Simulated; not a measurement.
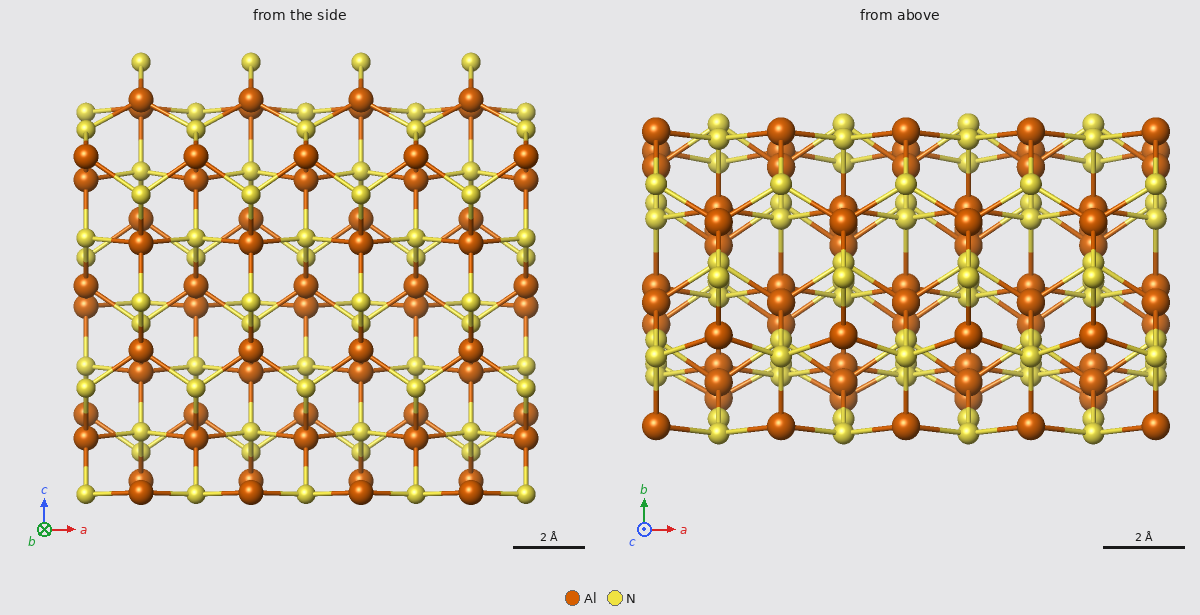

A ball-and-stick picture of a periodic slab, seen from the side and from above. The surface normal points up in side views; the vacuum is left out. 4×1 cells are drawn in the plane, with atoms at the edges repeated.

The cell holds 14 Al, 14 N. The slab was cut from bulk AlN (P6_3mc).

What is the thickness of the slab?

Answer. About 12 Å from the lowest to the highest atom.

On which plane does the slab lie?

Answer. (1 0 2).

The numbers come from DFT PBEsol, scalar-relativistic, plane waves, PAW, using 420 eV cutoff, Brillouin-zone sampling on a 9×4×1 mesh, Gaussian smearing of 0.05 eV, no spin polarisation.

How much energy takes an electron from the Fermi level to the vacuum on each side?

Answer. 7.15 eV at the top and 4.51 eV at the bottom.

Starting structure: a structure as deposited in the Crystallography Open Database, from which, or from its relaxed cell, a slab was cut. The atoms were relaxed in a fixed cell with DFT PBEsol, scalar-relativistic, plane waves, PAW.

Cost: the PBEsol relaxation behind this (28 atoms in its input) took 2.7 min (wall time) on 4 threads of Intel Xeon 6975P-C (Granite Rapids), with a peak memory of 1.7 GiB. The host was shared with other jobs. The program was a development build.
